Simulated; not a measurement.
# Calculations on TaN

Part 1: Relaxation

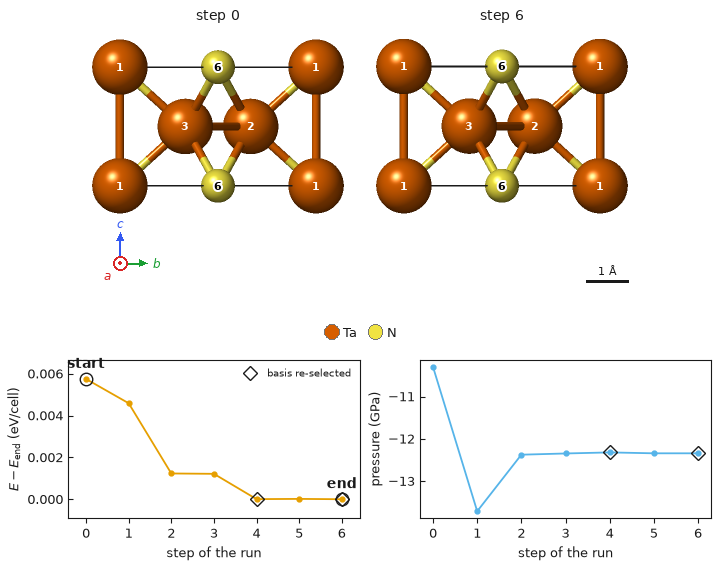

First and last geometry of a relaxation of a crystal of TaN (set up in P6/mmm), with the history of the run. A ball-and-stick model of the cell of the calculation, seen along the a axis.

Case: biaxial strain in the a-b plane of +4.0 %; c and atoms relaxed.

These are results of an electronic-structure code, DFT PBEsol, scalar-relativistic, plane waves, PAW, not measurements.

Input
```yaml
crystal:
  lattice:
    - [5.413292991, 0.0, 0.0]
    - [-2.7066464955, 4.6880492484, 0.0]
    - [0.0, 0.0, 2.833901293]
  atoms:
    - { symbol: Ta, position: [0.0, 0.0, 0.0] }
    - { symbol: Ta, position: [0.3333333333, 0.6666666667, 0.5] }
    - { symbol: Ta, position: [0.6666666667, 0.3333333333, 0.5] }
    - { symbol: "N", position: [0.5, 0.0, 0.0] }
    - { symbol: "N", position: [0.5, 0.5, 0.0] }
    - { symbol: "N", position: [0.0, 0.5, 0.0] }
basis:
  ecutwfc: 420
kpoints:
  mp_grid: { grid: [12, 12, 12] }
hamiltonian:
  xc: pbesol
scf:
  occupations: { method: gaussian, width: 0.1 }
output:
  forces: true
  stress: true
  eigenvalues: true
relax:
  adjacent_minimum: "off"
  f_tol: 0.008
  max_steps: 40
  cell: { stress_tol: 0.015, fix: [a, b, gamma] }
```

Run as
```bash
dft run input.yaml --threads 1 --pin off --max-ram 2560MiB --backend cpu --events-out ev --progress --plain --runs-dir out
```

What do the curves and the structures tell?

Answer. It converged. After 4 accepted moves (6 points after the start) the energy has fallen by 5.7 meV per cell of the calculation. All forces vanish by symmetry, so only the cell relaxes. The pressure goes from −10.30 to −12.34 GPa. The SCF was repeated twice at an unchanged geometry on a basis and grid sized afresh for the cell, which shifted the energy by 1.2 meV per cell of the calculation at most. The atoms keep their places relative to the cell (all moves are under 0.005 Å). The drawn cell changes as follows: a = b unchanged at 5.413 Å, c 2.834 → 2.850 Å (+0.6 %); the volume changes by +0.6 %. Near-neighbour distances that change, for instance: Ta1–Ta1 2.834 → 2.850 Å, Ta2–N4 2.109 → 2.115 Å. The space group stays P6/mmm (No. 191).

```tsv
step	E − E(0), meV/atom	pressure, GPa	volume, Å³/atom	note
0	0.00	-10.30	11.986	
1	-0.19	-13.71	12.101	
2	-0.75	-12.38	12.055	
3	-0.76	-12.35	12.054	
4	-0.96	-12.32	12.054	same geometry, new basis
5	-0.95	-12.34	12.055	
6	-0.96	-12.34	12.055	same geometry, new basis
```

Part 2: Relaxation

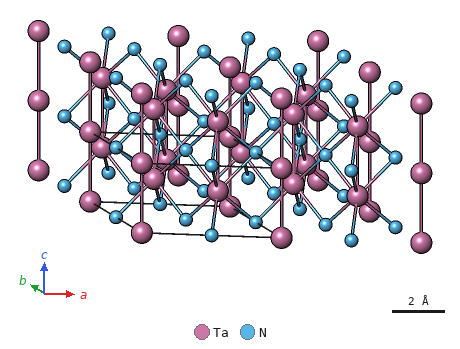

Starting structure of a crystal of TaN (set up in P6/mmm). Style: ball-and-stick. Shown: the cell of the calculation, repeated 2 × 2 × 2 with one cell outlined, slightly off an axis.

Case: biaxial strain in the a-b plane of +6.0 %; c and atoms relaxed.

These are results of an electronic-structure code, DFT PBEsol, scalar-relativistic, plane waves, PAW, not measurements.

The input:
```yaml
crystal:
  lattice:
    - [5.5173947793, 0.0, 0.0]
    - [-2.7586973897, 4.7782040416, 0.0]
    - [0.0, 0.0, 2.7990582444]
  atoms:
    - { symbol: Ta, position: [0.0, 0.0, 0.0] }
    - { symbol: Ta, position: [0.3333333333, 0.6666666667, 0.5] }
    - { symbol: Ta, position: [0.6666666667, 0.3333333333, 0.5] }
    - { symbol: "N", position: [0.5, 0.0, 0.0] }
    - { symbol: "N", position: [0.5, 0.5, 0.0] }
    - { symbol: "N", position: [0.0, 0.5, 0.0] }
basis:
  ecutwfc: 420
kpoints:
  mp_grid: { grid: [12, 12, 12] }
hamiltonian:
  xc: pbesol
scf:
  occupations: { method: gaussian, width: 0.1 }
output:
  forces: true
  stress: true
  eigenvalues: true
  write_density: true
  write_potential: true
  elf: true
  volumetric_format: npy
relax:
  adjacent_minimum: "off"
  f_tol: 0.008
  max_steps: 40
  cell: { stress_tol: 0.015, fix: [a, b, gamma] }
```

Run as
```bash
dft run input.yaml --threads 1 --pin off --max-ram 2560MiB --backend cpu --events-out ev --progress --plain --runs-dir out
```

Predict the outcome.

Answer. The energy falls by 3.1 meV per atom in 4 accepted moves (6 points after the start). All forces vanish by symmetry, so only the cell relaxes. Pressure: −13.91 GPa at the start and −17.37 GPa at the end. At 2 points the geometry stayed and the basis and grid were re-selected for the new cell (energy shift of 0.4 meV per atom at most each time). No atom moves by more than 0.005 Å relative to the cell. The drawn cell changes as follows: a = b unchanged at 5.517 Å, c 2.799 → 2.828 Å (+1.0 %); the volume changes by +1.0 %. Near-neighbour distances that change, for instance: Ta1–Ta1 2.799 → 2.828 Å, Ta2–N4 2.120 → 2.130 Å. The space group stays P6/mmm (No. 191). The run took 2.4 min on 1 thread of Arm Neoverse V2, on a shared host, peak memory 0.51 GiB.

After the run, drawn alike:

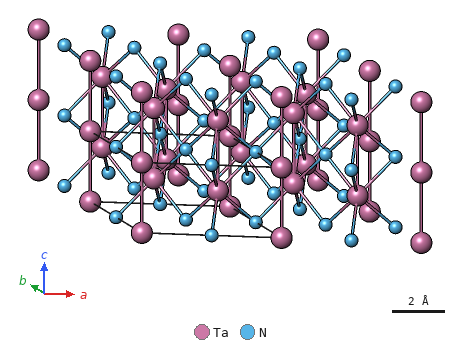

Part 3: Series

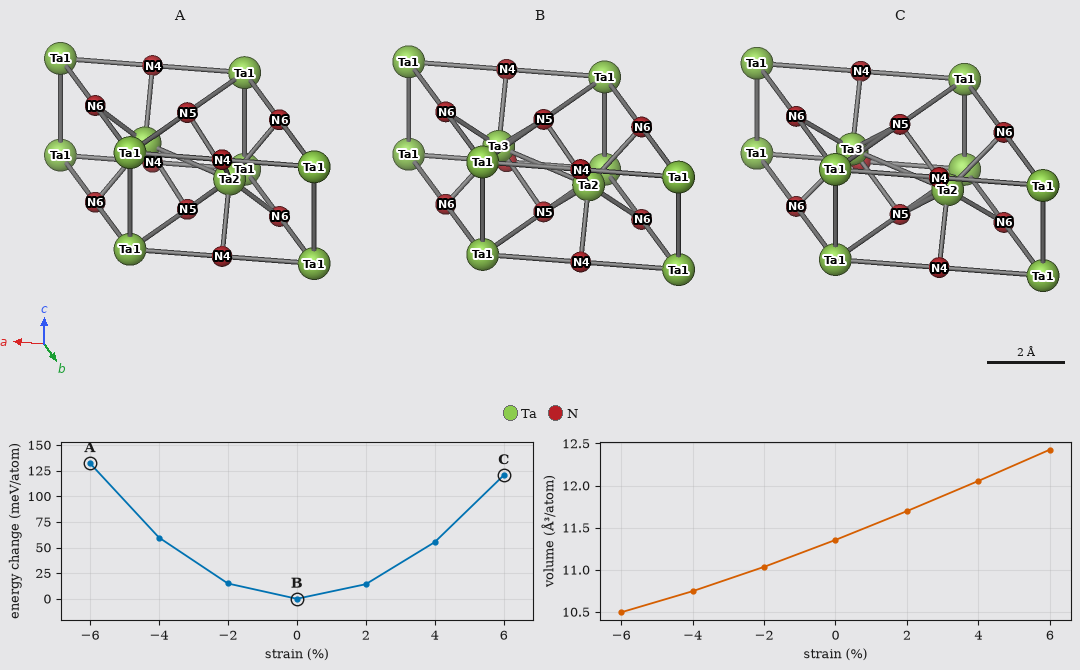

Members of a series of calculations on a crystal of TaN (set up in P6/mmm), marked on the first curve. Style: ball-and-stick. Shown: the cell of the calculation, from a free direction.

Level of theory: DFT PBEsol, scalar-relativistic, plane waves, PAW. (plane-wave cutoff 420 eV; k-point mesh 12 × 12 × 12; occupations gaussian; smearing width 0.1 eV; no spin polarisation)

Q: Which kind of strain is it, and how does the structure respond?

A: Biaxial strain in the a–b plane, c and atoms relaxed. A (strain −6.0 %): energy change 132 meV/atom, volume 10.50 Å³ per atom. B (strain 0.0 %): energy change 0.0 meV/atom, volume 11.35 Å³ per atom. C (strain 6.0 %): energy change 120 meV/atom, volume 12.43 Å³ per atom. The rest compares A with C. The drawn cell changes as follows: a = b 4.893 → 5.517 Å (+12.8 %), c 3.037 → 2.828 Å (−6.9 %); the volume changes by +18.4 %. Near-neighbour distances before and after: Ta–Ta 2.825 → 3.185 Å, N–Ta 2.446 → 2.759 Å, Ta–Ta 3.037 → 2.828 Å.
